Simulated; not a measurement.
# C: 8 runs along one coordinate

System: C (8 atoms in the cell).
Method: DFT r2SCAN, scalar-relativistic, plane waves, PAW, no spin polarisation.

The 8 runs differ only in the geometry, by a strain of the cell at fixed fractional positions. Against run 4, the strain is εxx = η. The structure derives from a Materials Project entry.

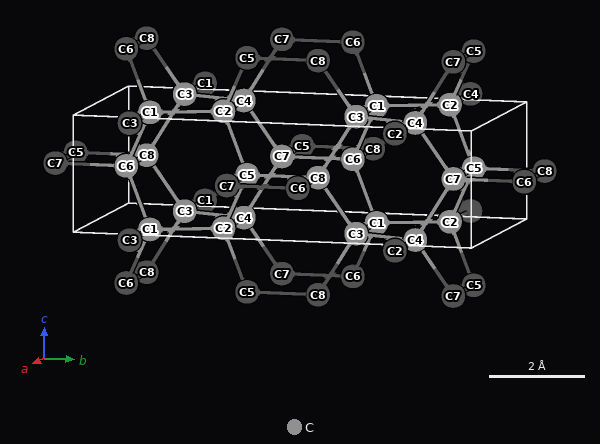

Figure 1. The structure of run 4 (ball-and-stick view of the cell 2 times as large as that of the calculation, set on its symmetry axes, seen slightly off an axis; neighbours outside the cell are drawn fainter; atoms are numbered from 1 in the order of the input). An atom can appear more than once, as a periodic image.

## Input of run 4
```yaml
crystal:
  lattice:
    - [2.2001209912, -4.3694582406, 0.0]
    - [2.2001209912, 4.3694582406, 0.0]
    - [0.0, 0.0, 2.5047085935]
  atoms:
    - { symbol: C, position: [0.6481731446, 0.9813388589, 0.0] }
    - { symbol: C, position: [0.3518268554, 0.0186611411, 0.0] }
    - { symbol: C, position: [0.0186611411, 0.3518268554, 0.0] }
    - { symbol: C, position: [0.9813388589, 0.6481731446, 0.0] }
    - { symbol: C, position: [0.4047354045, 0.2263276525, 0.5] }
    - { symbol: C, position: [0.5952645955, 0.7736723475, 0.5] }
    - { symbol: C, position: [0.7736723475, 0.5952645955, 0.5] }
    - { symbol: C, position: [0.2263276525, 0.4047354045, 0.5] }
basis:
  ecutwfc: 500
kpoints:
  mp_grid: { grid: [6, 6, 10] }
hamiltonian:
  xc: r2scan
scf:
  occupations: { method: gaussian, width: 0.05 }
output:
  forces: true
  stress: true
  eigenvalues: true
```

Command:
```bash
dft run input.yaml --threads 2 --pin off --max-ram 5120MiB --backend cpu --events-out ev --progress --plain --runs-dir out
```

Run 5 differs from it as follows:
```diff
-    - [2.2001209912, -4.3694582406, 0.0]
-    - [2.2001209912, 4.3694582406, 0.0]
+    - [2.2796434366, -4.3694582406, 0.0]
+    - [2.2796434366, 4.3694582406, 0.0]
```

## Results, with one run withheld

```tsv
run	strain parameter η (%)	free energy per atom, from the lowest run given (meV)	pressure (GPa)	gap on the mesh (eV)
1	−14.4578	344.61	74.26	2.22
2	−10.8434	121.01	42.54	2.97
3	−7.2289	5.92	18.37	3.28
4	0.0000	0.00	−13.92	3.76
5	3.6145	?	?	?
6	7.2289	179.38	−32.12	2.31
7	9.0313	242.00	−35.17	1.87
8	10.8434	310.08	−37.76	1.43
```

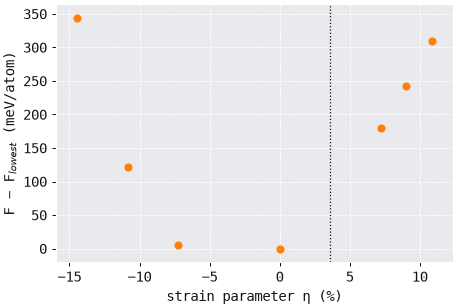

Figure 2. Free energy per atom of the runs given; the dotted line marks run 5.

Estimate the energy of run 5 from the others.

A cubic polynomial in the coordinate, fitted to the 7 runs given, misses them by at most 3.66 meV per atom. With x = η + 0.7752, it reads F = −14.254 + 12.341 x + 2.0032 x² − 0.058898 x³ (meV per atom). At run 5 it gives 73.54 meV per atom, and the run itself gives 72.97. The fit has its minimum at η = −3.5226 %. The gap on the mesh lies between 1.43 eV (run 8) and 3.76 eV (run 4); run 5 has 3.31 eV. These are gaps of this functional on this mesh, which can miss the band edges; they aren't the measured gap.

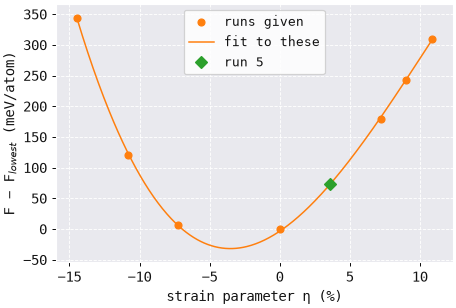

Figure 3. The fit and the withheld run.

## Output, shortened to warnings, some set-up lines, iterations and results (run 5)
```
Basis set: ecut = 500 eV, 1287 PW (Γ), exchange–correlation on 144×144×80 points (64 copies of the dense FFT grid, shifted against one another)
Symmetry: 8 space group operations
k-points: 78 of 360
Initial density: superposition of atomic densities (neutral atoms: chi_scale 0, normalization atom), corrected by the library's trained network
[...]
SCF iter   1: F=—  HF=-2010.314685 eV  |F-HF|=—  |Δ(HF+E_count)|=         —  Δρ=9.81e-3  dr2=1.77e-2  dr2_τ=1.24e0  ethr=1.77e-3  ⟨swp⟩=6.0  Hψ=9162  notcnv=0  defer=34
SCF iter   2: F=—  HF=-2010.510179 eV  |F-HF|=—  |Δ(HF+E_count)|=   1.95e-1  Δρ=5.71e-3  dr2=5.10e-3  dr2_τ=2.66e-4  ethr=5.54e-5  ⟨swp⟩=2.0  Hψ=4175  notcnv=0  defer=196
SCF iter   3: F=—  HF=-2010.511103 eV  |F-HF|=—  |Δ(HF+E_count)|=   9.24e-4  Δρ=1.39e-3  dr2=2.36e-3  dr2_τ=1.20e-4  ethr=1.59e-5  ⟨swp⟩=2.1  Hψ=2609  notcnv=0  defer=118
SCF iter   4: F=—  HF=-2010.510457 eV  |F-HF|=—  |Δ(HF+E_count)|=   6.47e-4  Δρ=4.20e-4  dr2=8.92e-5  dr2_τ=1.59e-5  ethr=7.38e-6  ⟨swp⟩=2.0  Hψ=2569  notcnv=0  defer=118
SCF iter   5: F=—  HF=-2010.510442 eV  |F-HF|=—  |Δ(HF+E_count)|=   1.41e-5  Δρ=1.26e-4  dr2=3.90e-6  dr2_τ=3.49e-7  ethr=2.79e-7  ⟨swp⟩=2.0  Hψ=2548  notcnv=0  defer=118
SCF iter   6: F=—  HF=-2010.510443 eV  |F-HF|=—  |Δ(HF+E_count)|=   6.21e-7  Δρ=4.14e-5  dr2=3.56e-7  dr2_τ=3.99e-8  ethr=1.22e-8  ⟨swp⟩=2.0  Hψ=2889  notcnv=0  defer=118
SCF iter   7: F=-2010.510443 eV  HF=-2010.510443 eV  |F-HF|=1.02e-8  |Δ(HF+E_count)|=   1.41e-7  Δρ=6.51e-6  dr2=5.91e-9  dr2_τ=9.55e-10  ethr=3.13e-10  ⟨swp⟩=9.2  Hψ=8310  …
SCF 1 converged in 7 iterations: F = -2010.510443 eV  dr2 = 5.91e-9
SCF converged after 7 iterations
Free energy (F): -2010.510443 eV
Harris-Foulkes:  -2010.510443 eV  (|F-HF|=1.02e-8)
Internal energy: -2010.510443 eV  (E = F + TS)
E sigma→0 (E₀):  -2010.510443 eV
Fermi energy:    13.360133 eV
--- Per-component energies (eV) ---
  E_band       = 83.621063
  E_kinetic    = 717.465997
  E_local      = -554.518880  (includes V_loc(G=0)·N_el)
  E_nonlocal   = 207.756465
  E_hartree    = 128.899894
  E_xc         = -377.988115
  E_vxc        = -522.193609  (∫ρ·V_xc dr)
  E_paw        = -804.101627  (= ΣΔE_a)
  E_vpaw       = -50.436537  (= ΣTr[D̂ρ^β])
  E_aug_tail   = 0.000034  (compensation charges beyond the density's cutoff)
  E_vtau       = 27.747472  (kinetic-family band-sum trace: ∫τ·v_τ [+ j·A + Jᵃ·Aᵃ] dr)
  E_ewald      = -1327.826021
  E_core_change = -0.198190  (= ΣΔE_core)
  E_smearing   = -0.000000  (= −TS)
  E_closure    = -0.000000  (closes the sum)
  Σ components = -2010.510443   (vs F -2010.510443, Δ=0.00e0)
--- Forces (eV/Å), atoms counted from 1 ---
  atom   1  C     -0.58857030    -0.24068289     0.00000000
  atom   2  C      0.58857030     0.24068289     0.00000000
  atom   3  C      0.58857030    -0.24068289     0.00000000
  atom   4  C     -0.58857030     0.24068289     0.00000000
  atom   5  C      0.26501894    -0.09407362     0.00000000
  atom   6  C     -0.26501894     0.09407362     0.00000000
  atom   7  C     -0.26501894    -0.09407362     0.00000000
  atom   8  C      0.26501894     0.09407362     0.00000000
  max |Σ_I F_I| component: 1.67e-16 eV/Å
--- Stress (GPa, compression-positive) ---
      -67.318834       0.000000       0.000000
        0.000000      -4.155624       0.000000
        0.000000       0.000000      -1.622369
  P = ⅓ Tr σ = -24.3656 GPa (-243.656 kbar)
```

Time and hardware: 8 timed runs behind this (r2SCAN single point; inputs of 8 atoms) needed 3 to 3.5 s of wall time each (median 3.2 s), on 2 threads of Intel Xeon 6975P-C (Granite Rapids). The hosts were shared with other jobs. The program was a development build.
